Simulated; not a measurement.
# Al16SbP15 (cell with a defect): what the fields show

```
Al Sb P
1.0
    -5.50734    5.50734   -5.50734
     5.50734   -5.50734   -5.50734
    -5.50734   -5.50734    5.50734
Al Sb P
16 1 15
Direct
  0.50000 0.27103 0.25000
  0.25309 0.25167 0.50167
  0.99858 0.24691 0.74858
  0.77103 0.00000 0.25000
  0.75167 0.25167 0.00309
  0.50000 0.00000 0.52103
  0.24833 0.00000 0.75142
  0.00142 0.74833 0.25000
  0.00142 0.00000 0.99833
  0.75167 0.75309 0.50167
  0.50000 0.74833 0.75142
  0.24833 0.50142 0.25000
  0.22897 0.72897 0.97897
  0.99858 0.49858 0.49691
  0.74691 0.49858 0.74858
  0.50000 0.50142 0.99833
  0.50000 0.00000 0.25000
  0.24651 0.00000 0.50283
  0.00000 0.00000 0.75000
  0.75283 0.74651 0.25000
  0.75283 0.00000 0.99651
  0.50000 0.74651 0.50283
  0.24717 0.74717 0.74367
  0.00000 0.50000 0.25000
  0.99367 0.74717 0.99717
  0.75349 0.50633 0.50349
  0.50000 0.50000 0.75000
  0.24651 0.25283 0.25000
  0.24717 0.49367 0.99717
  0.00633 0.25349 0.50349
  0.75349 0.25349 0.75633
  0.50000 0.25283 0.99651
```

These are results of DFT PBE, scalar-relativistic, plane waves, PAW, not measurements.

Core electrons are frozen (PAW), and the valence fields are smoothed inside the atomic spheres.

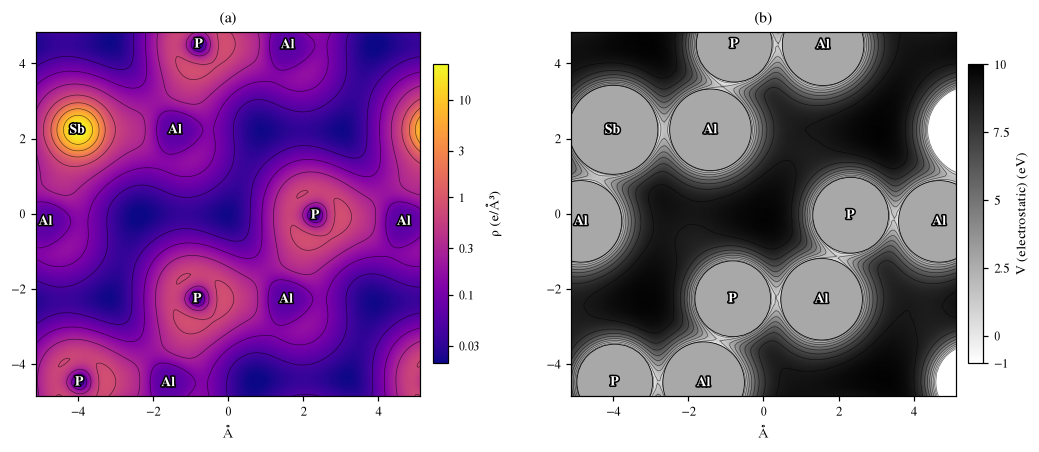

Figure 1. (a) valence pseudo-density; (b) electrostatic potential (local pseudopotential plus Hartree) felt by an electron on the (011̄) plane of the calculation cell. Grey discs cover the atomic cores in the potential map.

Question: Read the bonding off the picture.

Answer: The plane passes through Al, Sb and P nuclei.
Al–P (2.36 Å): the density is about 0.52 e/Å³ at the midpoint.
Al–Sb (2.59 Å): the density is about 0.46 e/Å³ at the midpoint.
Between the atoms the lowest density in this plane is 0.02 e/Å³.
Outside the cores the potential energy rises away from the atoms and is highest about 2.3 Å from the nearest atoms; its zero is arbitrary.

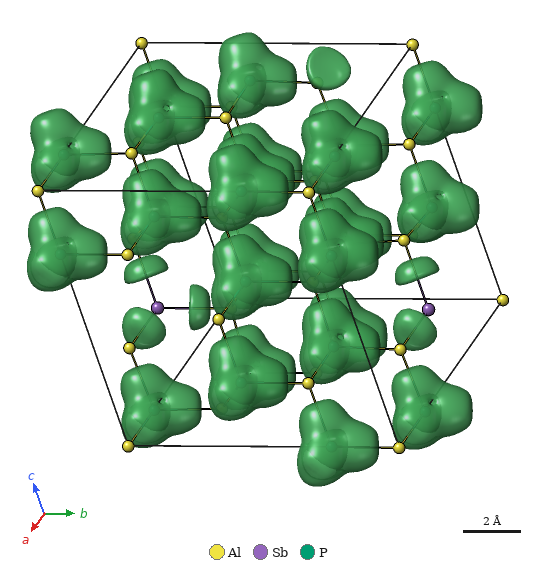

Figure 2. Isosurface of the ELF at 0.7 (green), seen at an oblique angle. Only the valence region is drawn (cores and ρ < 0.01 e/Å³ removed). Sticks mark near contacts.

Question: Identify the bonds, lone pairs and shells in this picture.

Answer: At this value the surface marks out four regions between bonded Al–Sb atoms (shared pairs) and 15 regions on P in which the atom's valence shell and bonds are merged, counted in one cell of 32 atoms. Any copies at cell faces, edges or corners count once. Along the contacts the grid gives the following. Al–P (2.36 Å): the ELF peaks at about 0.95 between the atoms (localised, covalent bonding). Al–Sb (2.59 Å): the ELF is about 0.85 at the midpoint.

Question: Does the calculation give a band gap?

Answer: It is gapped, with a Kohn–Sham gap of 2.0 eV at the computed k-points, an upper bound to the gap of this method.

The PBE relaxation behind this (32 atoms in its input) needed 27 s (wall time) on 4 threads of Arm Neoverse V1, with a peak memory of 1 GiB. The command was `dft run input.yaml --threads 4 --pin off --max-ram 6144MiB --backend cpu --events-out ev --progress --plain --runs-dir out`. The host was shared, so the time is rough. The program was a development build.
